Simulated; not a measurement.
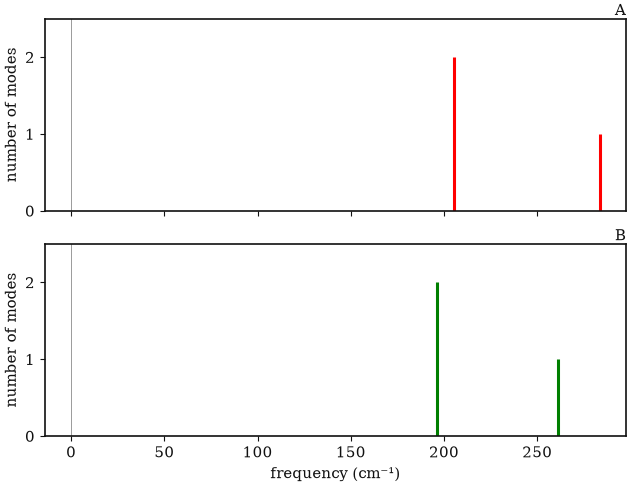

The figure compares two calculations of the zone-centre optical phonon frequencies (the three acoustic modes are left out). The first is for Ru, space group P6_3/mmc (No. 194).

Starting cell:
```xyz
2
Lattice="2.7032 0.0000 0.0000 -1.3516 2.3410 0.0000 0.0000 0.0000 4.2710" Properties=species:S:1:pos:R:3 pbc="T T T"
Ru    0.0000    1.5607    1.0677
Ru    1.3516    0.7803    3.2032
```

Calculation: harmonic phonon frequencies at the zone centre with atoms at rest in the given cell, without the long-range term of polar modes, the three translations left out, imaginary frequencies are negative; plane waves with PAW datasets, Γ-centred k mesh. Level: PBE, no spin polarisation.

- wave cutoff: 420 eV
- k mesh: 18×18×10
- occupations: Fermi–Dirac
- smearing width: 0.15 eV
- volume relative to the relaxed cell: 0.98
- phonon method: linear response

In the second, the cell is compressed by 3.1 % in volume, to 13.10 Å³/atom, with its shape relaxed.

Q: Which of A and B is the second calculation, and what did the change do?

A: A. The highest mode rises from 261.0 to 283.4 cm⁻¹ (+8.6 %) and the lowest optical mode rises from 196.1 to 205.4 cm⁻¹ (+4.7 %). The shift of the highest mode amounts to a Grüneisen parameter of 2.63.

For both, limits of the calculation: metal sensitive to the k mesh.

Of two timed runs behind this (PBE phonon), the shorter took 25 s of wall time and the longer 28 s, on one thread of AMD EPYC 9R45 (Zen 5). Launch command: `dft run input.yaml --threads 1 --pin off --max-ram 3072MiB --backend cpu --events-out ev --progress --plain --runs-dir out`. The hosts were shared with other jobs. The program was a development build.
